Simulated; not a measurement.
Li$_{2}$TiO$_{3}$

Input

```
crystal:
  lattice:
    - [4.7098022222, -2.0618808834, 0.0]
    - [4.7098022222, 2.0618808834, 0.0]
    - [-1.8020598263, 0.0, 5.5359859172]
  atoms:
    - { symbol: Li, position: [0.3296460411, 0.3255778653, 0.4140689977] }
    - { symbol: Li, position: [0.3255778653, 0.3296460411, 0.9140689977] }
    - { symbol: Li, position: [0.6703539589, 0.6744221347, 0.5859310023] }
    - { symbol: Li, position: [0.6744221347, 0.6703539589, 0.0859310023] }
    - { symbol: Ti, position: [0.951445791, 0.048554209, 0.25] }
    - { symbol: Ti, position: [0.048554209, 0.951445791, 0.75] }
    - { symbol: O, position: [0.5142731458, 0.4857268542, 0.25] }
    - { symbol: O, position: [0.4857268542, 0.5142731458, 0.75] }
    - { symbol: O, position: [0.8522557869, 0.851186916, 0.4256859519] }
    - { symbol: O, position: [0.851186916, 0.8522557869, 0.9256859519] }
    - { symbol: O, position: [0.1477442131, 0.148813084, 0.5743140481] }
    - { symbol: O, position: [0.148813084, 0.1477442131, 0.0743140481] }
basis:
  ecutwfc: 420
kpoints:
  mp_grid: { grid: [6, 6, 4] }
hamiltonian:
  xc: pbe
scf:
  occupations: { method: gaussian, width: 0.02 }
output:
  forces: true
  stress: true
  eigenvalues: true
  write_density: true
  write_potential: true
  elf: true
  volumetric_format: npy
relax:
  adjacent_minimum: "off"
  f_tol: 0.01
  max_steps: 80
  cell: { stress_tol: 0.05 }
```

Run with:

```sh
dft run input.yaml --threads 1 --pin off --max-ram 2560MiB --backend cpu --events-out ev --progress --plain --runs-dir out
```

Below, planes, directions and counts refer to the conventional cell (a = 9.42 Å, b = 4.12 Å, c = 5.82 Å, α = 90.00°, β = 108.03°, γ = 90.00°).

Space group C2/c; a structure generated by program, which may or may not match a known phase; changed on purpose from its base cell (the structure that the rattled cell fell into); computed without spin polarisation.

The calculation used DFT PBE, scalar-relativistic, plane waves, PAW.

Core electrons are frozen (PAW), and the valence fields are smoothed inside the atomic spheres.

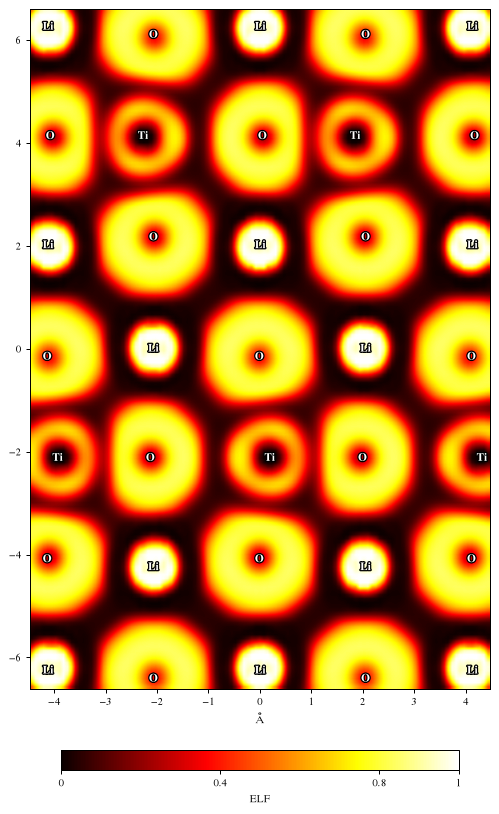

Figure 1. Electron localisation function on the (101) plane of the conventional cell.

### Read the bonding off the picture.

Atoms in the plane: Li, Ti and O.
Ti–O (1.80 Å): the ELF peaks at about 0.80 in the valence shell of O, 0.5 Å from its nucleus, and is about 0.25 at the midpoint; no shared electron pair shows on this line.
Li–O (2.07 Å): the ELF peaks at about 0.85 in the valence shell of O, 0.6 Å from its nucleus, and falls to about 0.05 next to Li: a closed-shell, largely ionic contact.
Ti–O (1.98 Å): the ELF peaks at about 0.80 in the valence shell of O, 0.6 Å from its nucleus, and is about 0.20 at the midpoint (no localised pair shows between them).
Li–O (2.12 Å): the ELF peaks at about 0.85 in the valence shell of O, 0.6 Å from its nucleus, and falls to about 0 next to Li (an ionic contact with no shared pair).
Li–O (2.17 Å): the ELF peaks at about 0.85 in the valence shell of O, 0.6 Å from its nucleus, and falls to about 0 next to Li: a closed-shell, largely ionic contact.
The features right at Li and Ti lie inside the PAW spheres, where the map follows smoothed inner orbitals and isn't to be read closely.

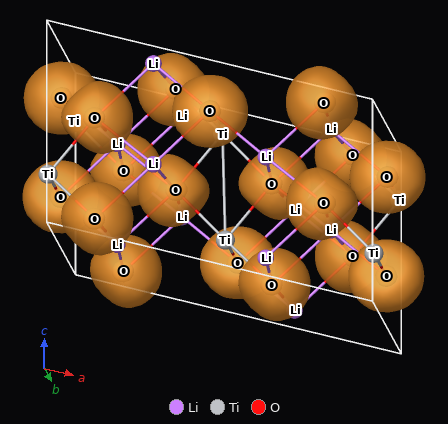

Figure 2. Isosurface of the ELF at 0.6 (orange), seen at an oblique angle. Core shells and regions of very low density are left out. Sticks mark near contacts.

### Where are the electrons localised?

At this value the surface marks out twelve regions wrapped around O (the valence shell of each), counted in one cell of 24 atoms. Regions shared between cells count once.

### Does the calculation give a band gap?

It is gapped, with a Kohn–Sham gap of 2.9 eV on the k-point mesh, an upper bound to the gap of this method.

A run of the PBE cell relaxation behind this (12 atoms in its input) took 66 s of wall time on one thread of Arm Neoverse V1, with a peak memory of 0.5 GiB. The host was shared, and the program was a development build.
